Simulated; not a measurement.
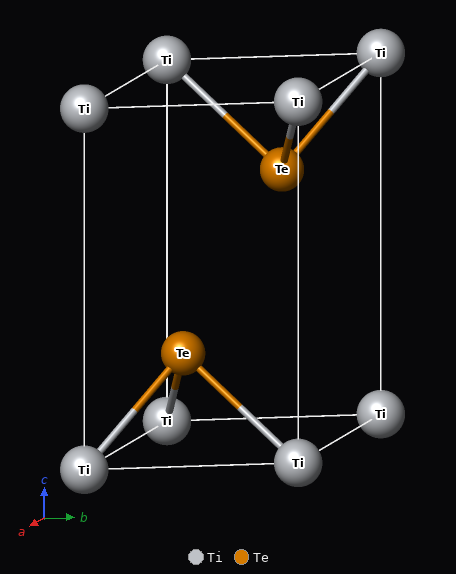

Ball-and-stick drawing of the structure, looking slightly off an axis. The lines enclose the conventional unit cell; boundary atoms appear with their images. Cell: a = 3.70 Å, b = 3.70 Å, c = 6.38 Å, α = 90.00°, β = 90.00°, γ = 120.00°.

The structure was taken from a structure as deposited in the Crystallography Open Database. Earlier steps of the study may have refined or changed the cell and positions. The program was used for an electronic-structure calculation on it.

Question: State composition, symmetry and coordination.

Answer: The stoichiometry is TiTe$_{2}$. The space group is P-3m1 (No. 164); the lattice is primitive hexagonal. Prototype: cadmium iodide (CdI₂, 1T) type. Cell content 1 Ti, 2 Te; Z = 1. Ti is linked to six Te in a distorted octahedral arrangement at about 2.7 Å. Each Te is bonded to three Ti in a trigonal pyramidal arrangement at about 2.7 Å. The bonds build TiTe2 layers parallel to (001).

Calculation details: DFT PBEsol, scalar-relativistic, plane waves, PAW; cutoff 420 eV, a 15×15×8 sampling of the Brillouin zone, Gaussian smearing of 0.1 eV, no spin polarisation.

Question: What is the electronic character?

Answer: A metal: bands cross the Fermi level.

Question: List the Bader charges.

Answer: Ti +1.30 e; Te -0.65 e.

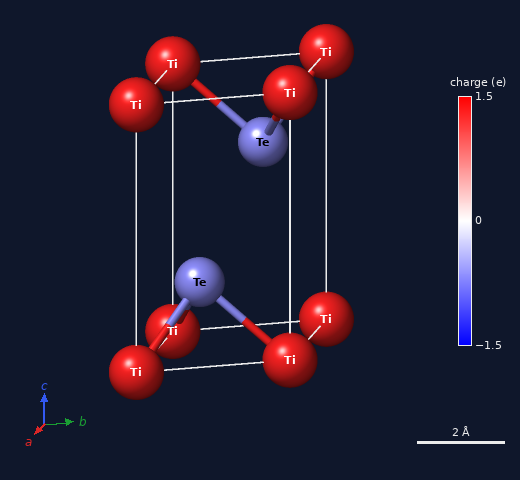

The atoms coloured by those charges. The run's cell of 3 atoms is drawn.

Question: Does the calculation find this structure at rest?

Answer: No. The largest force is 0.13 eV/Å, on Te. The pressure is -0.2 GPa, so the cell would contract.

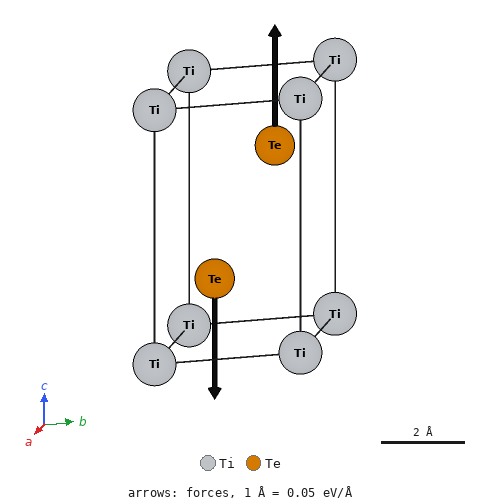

The forces as arrows. The run's cell of 3 atoms is drawn.

Run time: a run of the PBEsol single point behind this (3 atoms in its input) took 95 s of wall time on one thread of Arm Neoverse V2. The command was `dft run input.yaml --threads 1 --pin off --max-ram 2560MiB --backend cpu --events-out ev --progress --plain --runs-dir out`. The host was shared, so the time is rough. The program was a development build.
